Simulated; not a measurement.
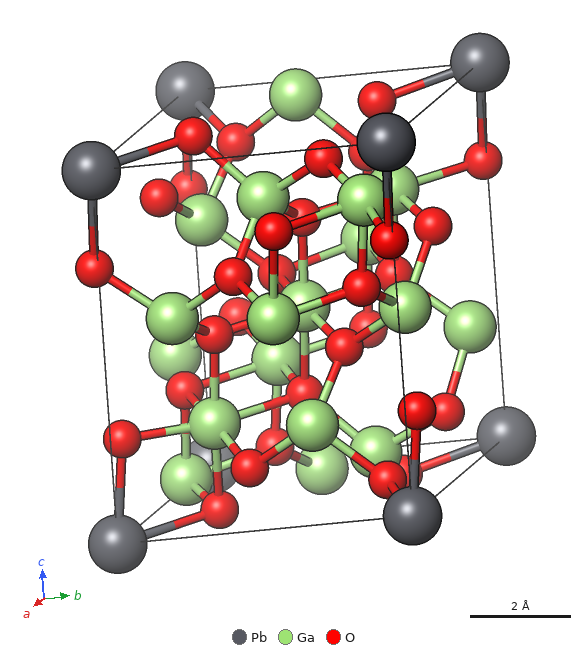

Crystal structure, ball-and-stick style, seen slightly off an axis. The lines enclose the simulation cell; boundary atoms appear with their images. Cell: a = 7.541 Å, b = 7.654 Å, c = 8.421 Å, α = 72.48°, β = 75.38°, γ = 67.31°.

Describe the arrangement of the atoms.

- The solid is Ga15PbO24.
- The cell has no symmetry but its translations (space group P1).
- Content of the cell: 15 Ga, 1 Pb, 24 O (Z = 1).
- Pb bonds to six O in a distorted octahedral arrangement at about 2.2 to 2.3 Å.
- The bonds build a three-dimensional framework.

The model was built from a structure listed in the Materials Project, repeated into a supercell with a point defect put in. The atoms were relaxed in a fixed cell with DFT PBEsol, scalar-relativistic, plane waves, PAW.

Cost: the PBEsol relaxation behind this (40 atoms in its input) took 2 min (wall time) on 8 threads of Arm Neoverse V2, with a peak memory of 3.6 GiB. The host was shared, so the time is rough. The program was a development build.
